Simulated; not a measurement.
System: SnO₂, space group Pbcn (No. 60).

Input file:
```
crystal:
  lattice:
    - [4.7034079188, 0.0, 0.0]
    - [0.0, 5.6949749535, 0.0]
    - [0.0, 0.0, 5.2042381974]
  atoms:
    - { symbol: Sn, position: [0.5, 0.6673127867, 0.75] }
    - { symbol: Sn, position: [0.0, 0.8326872133, 0.25] }
    - { symbol: Sn, position: [0.5, 0.3326872133, 0.25] }
    - { symbol: Sn, position: [0.0, 0.1673127867, 0.75] }
    - { symbol: O, position: [0.7310009882, 0.6049075021, 0.0776503296] }
    - { symbol: O, position: [0.2310009882, 0.8950924979, 0.9223496704] }
    - { symbol: O, position: [0.7689990118, 0.8950924979, 0.5776503296] }
    - { symbol: O, position: [0.2689990118, 0.6049075021, 0.4223496704] }
    - { symbol: O, position: [0.7310009882, 0.3950924979, 0.5776503296] }
    - { symbol: O, position: [0.2310009882, 0.1049075021, 0.4223496704] }
    - { symbol: O, position: [0.7689990118, 0.1049075021, 0.0776503296] }
    - { symbol: O, position: [0.2689990118, 0.3950924979, 0.9223496704] }
basis:
  ecutwfc: 420
kpoints:
  mp_grid: { grid: [6, 6, 6] }
hamiltonian:
  xc: lda
scf:
  occupations: { method: fixed }
output:
  eigenvalues: true
phonons:
  method: dfpt
  dielectric: true
  rigid_motions: translations
```

Command:
```bash
dft run input.yaml --threads 4 --pin off --max-ram 12288MiB --backend cpu --events-out ev --progress --plain --runs-dir out
```

Calculation: infrared-active and silent optical phonons at the zone centre of an insulator with atoms at rest in the given cell, intensity summed over the level, zero macroscopic field, imaginary frequencies are negative; PAW. Level: LDA, no spin polarisation.

| setting | value |
| --- | --- |
| wave cutoff | 420 eV |
| k mesh | 6×6×6 |
| occupations | fixed |
| pressure | 0 GPa |

What does the calculation give for the infrared spectrum of the zone-centre phonons?

The strongest infrared line is at 514.6 cm⁻¹, followed by 590.1 (80 % of it), 543.3 (74 % of it) and 417.1 (70 % of it).

```tsv
frequency (cm⁻¹)	infrared ((D/Å)²/amu)
138.8	0
147.2	0
160.2	4.88
164.4	0
191.7	0
193.0	0.001
198.0	0
217.5	18.4
221.3	0
255.9	0
274.1	23.2
283.9	0
300.3	0
302.2	0
309.3	3.35
334.4	0
384.3	0
417.1	31.6
445.9	0
494.0	0
504.7	0
513.2	14.8
514.6	45
517.7	0
543.3	33.3
557.8	0
590.1	36.1
632.1	0
646.6	4.46
661.3	0
664.4	0
706.6	0
734.5	0
```

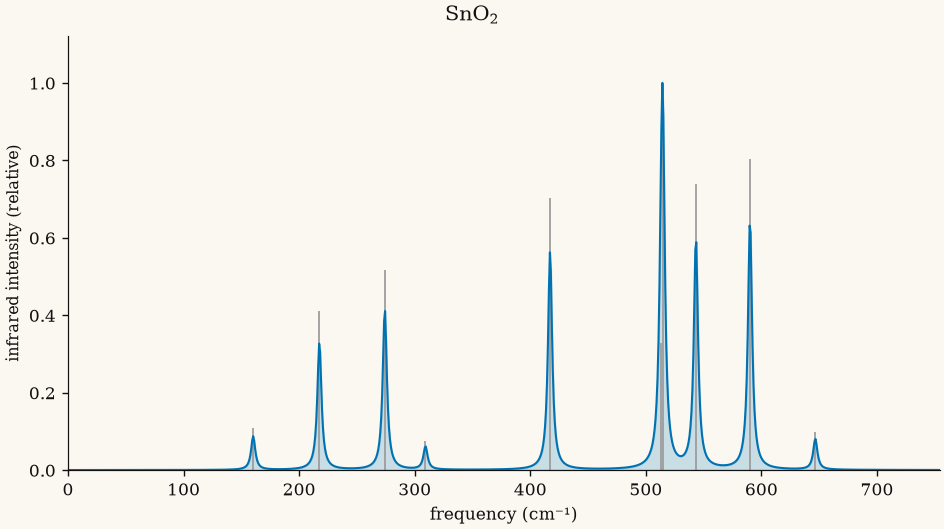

Lines are broadened by Lorentzians of 4.3 cm⁻¹ full width; the spectrum is scaled to its strongest line. These are zero-field (TO) frequencies; inactive modes don't show.

Note: response not fully shown to be converged on the k mesh.

Timing: the LDA phonon run behind this took 3.4 min of wall time on 4 threads of Intel Xeon 6975P-C (Granite Rapids), with a peak memory of 4.3 GiB. The host was shared, so the time is rough. The program was a development build.
